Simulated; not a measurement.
## Band-structure calculation of TaN (part 2 of 2)

The same run, continued: TaN (P6/mmm, 6 atoms in the cell); DFT, PBE, all-electron LAPW, scalar-relativistic, no spin polarisation; 5×5×8 k-mesh, Fermi–Dirac smearing of 0.03 eV. The structure derives from an entry of the Crystallography Open Database.

Geometry of the input (Å; fractional positions):
```
5.1850  0.0000  0.0000
-2.5925  4.4903  0.0000
0.0000  0.0000  2.9080
Ta 0.0000  0.0000  0.0000
Ta 0.3333  0.6667  0.5000
Ta 0.6667  0.3333  0.5000
N  0.5000  0.0000  0.0000
N  0.5000  0.5000  0.0000
N  0.0000  0.5000  0.0000
```

Output, continued
```
  k-point 2: bands = ["-511.3153", "-511.3153", "-511.1191", "-371.8546", "-371.8546", "-371.8546", "-371.8546", "-371.8019", "-371.8019", "-371.6703", "-371.6703", "-371.5768", "-352.8685", "-352.8685", "-352.8685", "-193.4212", "-193.4212", "-193.4212", "-193.4212", "-193.3862", "-193.3862", "-193.3862", "-193.3862", "-193.3615", "-193.3615", "-193.2449", "-193.2449", "-193.1631", "-193.1631", "-193.1430", "-44.5658", "-44.5183", "-44.1766", "-11.4330", "-11.4330", "-11.3883", "-11.1997", "-11.0287", "-11.0287", "-10.7563", "-10.7563", "-10.3384", "3.6390", "3.6561", "3.6561", "3.6594", "3.6919", "3.6922", "3.6950", "3.6950", "3.7071", "3.7071", "3.7204", "3.7204", "3.7204", "3.7407", "3.8453", "3.8462", "3.9466", "3.9466", "3.9993", "3.9993", "4.0136", "7.4425", "8.9171", "8.9171", "16.4278", "17.2628", "17.2628", "17.7441", "18.1904", "18.1904", "20.1127", "20.1127", "22.3985", "22.6244", "23.8896", "23.8896", "24.4952", "24.4952", "24.9528", "26.5505", "27.6880", "27.6880", "28.1419", "28.1419", "28.3870", "30.4271", "30.4271", "30.5994", "30.5994", "34.2179", "35.5397", "35.5397"]
  k-point 24: bands = ["-511.3153", "-511.3153", "-511.1191", "-371.8546", "-371.8546", "-371.8546", "-371.8546", "-371.8019", "-371.8019", "-371.6703", "-371.6703", "-371.5768", "-352.8685", "-352.8685", "-352.8685", "-193.4212", "-193.4212", "-193.4212", "-193.4212", "-193.3862", "-193.3862", "-193.3862", "-193.3862", "-193.3615", "-193.3615", "-193.2449", "-193.2449", "-193.1631", "-193.1631", "-193.1430", "-44.5234", "-44.5138", "-44.1577", "-11.7631", "-11.7054", "-11.4006", "-11.2031", "-11.0848", "-10.8869", "-10.7624", "-10.7505", "-10.6348", "3.6336", "3.6542", "3.6652", "3.6667", "3.6735", "3.6746", "3.6798", "3.6944", "3.7121", "3.7147", "3.7315", "3.7372", "3.7403", "3.7451", "3.8449", "3.8468", "3.9429", "3.9430", "3.9926", "4.0119", "4.0120", "8.3173", "8.6764", "8.8992", "16.4127", "17.0476", "17.3910", "17.4480", "17.9897", "18.1729", "18.8468", "20.7710", "21.1029", "21.7394", "22.7112", "22.7842", "26.4835", "26.6859", "27.6052", "27.7022", "27.7933", "28.3673", "28.5799", "28.9337", "30.7166", "30.9687", "31.2073", "31.4836", "32.5595", "33.4710", "33.7325", "34.7628"]
--- Löwdin populations: 6 sites ---
  site symbol       q [e]
     0     Ta     72.5138
     1     Ta     72.0858
     2     Ta     72.0858
     3      N      7.6782
     4      N      7.6782
     5      N      7.6782
  spilling = 0.001167 (of n_electrons = 240.000000)
```

File dos.tsv
```
# E-E_F[eV]	g_bin_mean(E)[states/eV]	N(E)
# format = dft-dos/2
# fermi_ev = 24.665629
# fermi_mp_grid = 5 5 8
# fermi_mp_shift = 0 0 0
# tetrahedron_fermi_ev = 24.694646
# g_bin_mean(E): the states in a bin one row spacing wide, centred on E, divided by that spacing. States that the method places at a single energy (under output.dos.method: tetrahedron, those of a tetrahedron whose four corners have one energy) are counted whole in the row whose bin holds that energy (on the edge of two bins, in the lower row). The sum of g_bin_mean over a run of rows, times the row spacing, is the number of states from half a spacing under the first of them to half a spacing over the last (a plain sum, not the trapezoid rule).
-14.000000	0.000000e0	1.320000e2
-13.800000	0.000000e0	1.320000e2
-13.600000	0.000000e0	1.320000e2
-13.400000	0.000000e0	1.320000e2
-13.200000	0.000000e0	1.320000e2
-13.000000	0.000000e0	1.320000e2
-12.800000	0.000000e0	1.320000e2
-12.600000	0.000000e0	1.320000e2
-12.400000	0.000000e0	1.320000e2
-12.200000	0.000000e0	1.320000e2
-12.000000	0.000000e0	1.320000e2
-11.800000	0.000000e0	1.320000e2
-11.600000	0.000000e0	1.320000e2
-11.400000	0.000000e0	1.320000e2
-11.200000	0.000000e0	1.320000e2
-11.000000	0.000000e0	1.320000e2
-10.800000	0.000000e0	1.320000e2
-10.600000	0.000000e0	1.320000e2
-10.400000	0.000000e0	1.320000e2
-10.200000	4.069149e-3	1.320001e2
-10.000000	3.061925e-2	1.320029e2
-9.800000	8.558259e-2	1.320137e2
-9.600000	1.651279e-1	1.320391e2
-9.400000	2.160455e-1	1.320776e2
-9.200000	2.798385e-1	1.321257e2
-9.000000	4.337906e-1	1.321932e2
-8.800000	1.476378e0	1.323165e2
-8.600000	3.378798e0	1.328932e2
-8.400000	3.277267e0	1.335839e2
-8.200000	1.878375e0	1.340824e2
-8.000000	3.250963e0	1.345061e2
-7.800000	4.835872e0	1.353754e2
-7.600000	2.134396e0	1.361076e2
-7.400000	2.605747e0	1.365142e2
-7.200000	3.202191e0	1.371283e2
-7.000000	3.367001e0	1.377613e2
-6.800000	3.759432e0	1.385728e2
-6.600000	5.143664e0	1.393711e2
-6.400000	4.407520e0	1.403075e2
-6.200000	6.507436e0	1.414204e2
-6.000000	5.992021e0	1.427425e2
-5.800000	2.687086e0	1.436223e2
-5.600000	3.049084e0	1.441260e2
-5.400000	3.168240e0	1.448504e2
-5.200000	1.903072e0	1.452484e2
-5.000000	2.128773e0	1.456556e2
-4.800000	2.212929e0	1.460959e2
-4.600000	2.543219e0	1.465452e2
-4.400000	2.753447e0	1.471214e2
-4.200000	2.143420e0	1.475887e2
-4.000000	2.289092e0	1.480257e2
-3.800000	2.476546e0	1.484833e2
-3.600000	3.395605e0	1.491668e2
-3.400000	1.599577e0	1.496364e2
-3.200000	9.345669e-1	1.498545e2
-3.000000	2.119958e0	1.500341e2
-2.800000	2.209219e0	1.506276e2
-2.600000	1.608916e0	1.509679e2
-2.400000	1.833304e0	1.513034e2
-2.200000	2.110875e0	1.517085e2
-2.000000	2.136710e0	1.521302e2
-1.800000	1.621159e0	1.525484e2
-1.600000	8.416394e-1	1.527416e2
-1.400000	1.535582e0	1.529868e2
-1.200000	1.764134e0	1.533165e2
-1.000000	3.401695e0	1.537817e2
-0.800000	2.801852e0	1.544853e2
-0.600000	3.755488e0	1.551040e2
-0.400000	1.859201e0	1.557747e2
-0.200000	4.058513e-1	1.559058e2
0.000000	4.606794e-1	1.559863e2
0.200000	6.124361e-1	1.560928e2
0.400000	1.145691e0	1.562504e2
0.600000	1.771846e0	1.565454e2
0.800000	3.090626e0	1.570116e2
1.000000	3.971284e0	1.577522e2
1.200000	3.587964e0	1.585332e2
1.400000	3.325149e0	1.592082e2
1.600000	3.310083e0	1.598611e2
1.800000	3.305792e0	1.605371e2
2.000000	4.341286e0	1.613197e2
2.200000	4.075158e0	1.621085e2
2.400000	5.816561e0	1.630134e2
2.600000	6.348023e0	1.643376e2
2.800000	5.917914e0	1.656759e2
3.000000	6.966823e0	1.666492e2
3.200000	5.266385e0	1.681879e2
3.400000	5.860131e0	1.691074e2
3.600000	7.897207e0	1.705895e2
3.800000	5.972240e0	1.719798e2
4.000000	4.383206e0	1.730020e2
4.200000	3.567252e0	1.738166e2
4.400000	2.562967e0	1.744655e2
4.600000	1.998006e0	1.748492e2
4.800000	2.251708e0	1.752735e2
5.000000	2.355624e0	1.757413e2
5.200000	2.436005e0	1.762076e2
5.400000	2.972055e0	1.767408e2
5.600000	3.321138e0	1.773932e2
5.800000	3.159137e0	1.780920e2
6.000000	1.989574e0	1.785624e2
6.200000	1.796848e0	1.789328e2
6.400000	1.872923e0	1.792965e2
6.600000	2.193824e0	1.796899e2
6.800000	2.553565e0	1.801874e2
7.000000	2.348683e0	1.806748e2
7.200000	2.398503e0	1.811328e2
7.400000	1.975149e0	1.816050e2
7.600000	1.751010e0	1.819512e2
7.800000	2.020029e0	1.823242e2
8.000000	1.742230e0	1.827258e2
8.200000	1.382232e0	1.830275e2
```

File populations.tsv
```
# site	symbol	l	j	q
# orbitals = lowdin
# n_electrons = 240.000000
# spilling = 0.001167
# projection_atom_Ta: 1s2 2s2 2p6 3s2 3p6 3d10 4s2 4p6 4d10 4f14 5s2 5p6 5d3 6s2
# projection_atom_N: 1s2 2s2 2p3
0	Ta	0_1S	-	2.000000
0	Ta	0_2S	-	1.999988
0	Ta	0_3S	-	1.999850
0	Ta	0_4S	-	1.998455
0	Ta	0_5S	-	1.974110
0	Ta	0_6S	-	0.666153
0	Ta	1_2P	-	6.000000
0	Ta	1_3P	-	5.999999
0	Ta	1_4P	-	5.999933
0	Ta	1_5P	-	5.991321
0	Ta	2_3D	-	10.000000
0	Ta	2_4D	-	9.999971
0	Ta	2_5D	-	3.884603
0	Ta	3_4F	-	13.999418
1	Ta	0_1S	-	1.999999
1	Ta	0_2S	-	1.999979
1	Ta	0_3S	-	1.999732
1	Ta	0_4S	-	1.997229
1	Ta	0_5S	-	1.952424
1	Ta	0_6S	-	0.537316
1	Ta	1_2P	-	6.000000
1	Ta	1_3P	-	5.999998
1	Ta	1_4P	-	5.999872
1	Ta	1_5P	-	5.983496
1	Ta	2_3D	-	10.000000
1	Ta	2_4D	-	9.999909
1	Ta	2_5D	-	3.617937
1	Ta	3_4F	-	13.997933
2	Ta	0_1S	-	1.999999
2	Ta	0_2S	-	1.999979
2	Ta	0_3S	-	1.999732
2	Ta	0_4S	-	1.997229
2	Ta	0_5S	-	1.952424
2	Ta	0_6S	-	0.537316
2	Ta	1_2P	-	6.000000
2	Ta	1_3P	-	5.999998
2	Ta	1_4P	-	5.999872
2	Ta	1_5P	-	5.983496
2	Ta	2_3D	-	10.000000
2	Ta	2_4D	-	9.999909
2	Ta	2_5D	-	3.617937
2	Ta	3_4F	-	13.997933
3	N	0_1S	-	1.995884
3	N	0_2S	-	1.484523
3	N	1_2P	-	4.197759
4	N	0_1S	-	1.995884
4	N	0_2S	-	1.484523
4	N	1_2P	-	4.197759
5	N	0_1S	-	1.995884
5	N	0_2S	-	1.484523
5	N	1_2P	-	4.197759
```

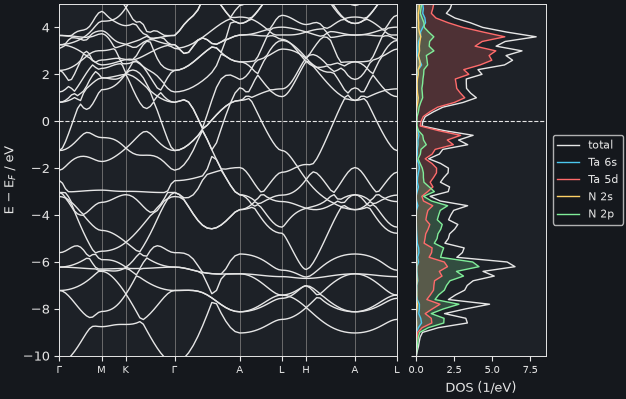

Band structure along Γ–M–K–Γ–A–L–H–A–L and density of states (projected on atomic shells), with energies from the Fermi level. Bands cross the Fermi level: a metal at this level of theory.

Key numbers

```json
{"quantity": "outcome", "value": "converged"}
{"quantity": "space group (tolerance 0.01 Å)", "value": "P6/mmm (191)"}
{"quantity": "electrons in bands (core shells apart)", "value": "156"}
{"quantity": "free energy", "value": "−1278181.9554 eV"}
{"quantity": "Fermi energy", "value": "24.666 eV"}
{"quantity": "pressure", "value": "10.40 GPa"}
{"quantity": "electronic character", "value": "metal"}
{"quantity": "largest force (length of the vector)", "value": "under 0.001 eV/Å"}
{"quantity": "wall time", "value": "2.9 min (CPU time 5.8 min)"}
{"quantity": "peak memory", "value": "0.87 GiB"}
```

Spin–orbit coupling is left out, which matters for Ta. The cell is under a pressure of 10.4 GPa at this level, so it is not at its equilibrium volume.

Hardware: 2 threads of Arm Neoverse V2. The host was shared, and the program was a development build.
